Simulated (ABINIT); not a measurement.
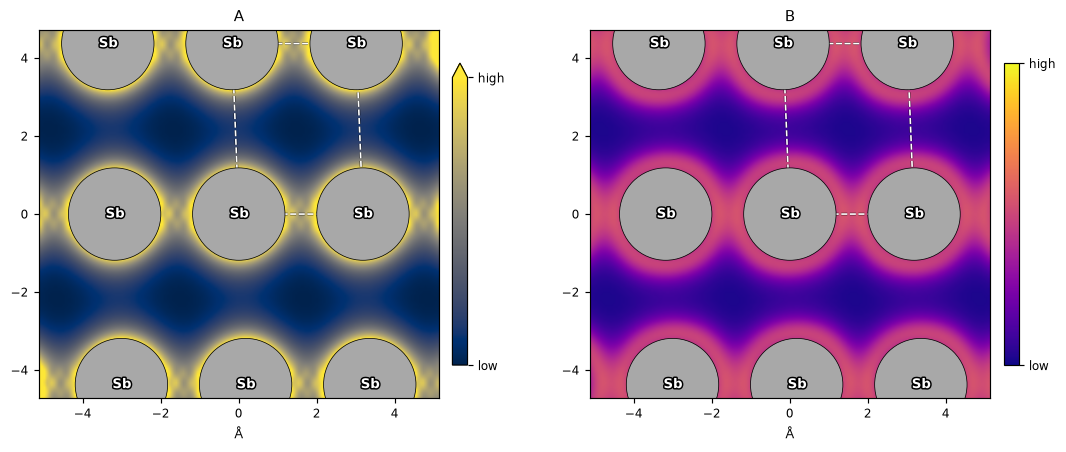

Sb: 2 fields on the (11̄0) plane of the conventional cell, with unlabelled colour scales. Grey discs cover the atomic cores.

Space group P-1; computed pressure about −5 GPa in this cell.

The calculation used ABINIT 10.8.3, Kohn-Sham DFT of a periodic cell, PBEsol, PseudoDojo NC SR PBEsol v0.4.1 standard.

Q: Match the panels to the quantities (electron localisation function and valence pseudo-density).

A: Panel A: valence pseudo-density. Panel B: electron localisation function. From the grid: Sb–Sb (3.18 Å): ρ at the midpoint is about 0.2 e/Å³; the ELF is about 0.50 at the midpoint.

Run time: the PBEsol single point behind this took 89 s of wall time on one thread of AMD EPYC 9R45 (Zen 5). Launch command: `abinit run.abi > log 2>&1`. The host was shared with other jobs.
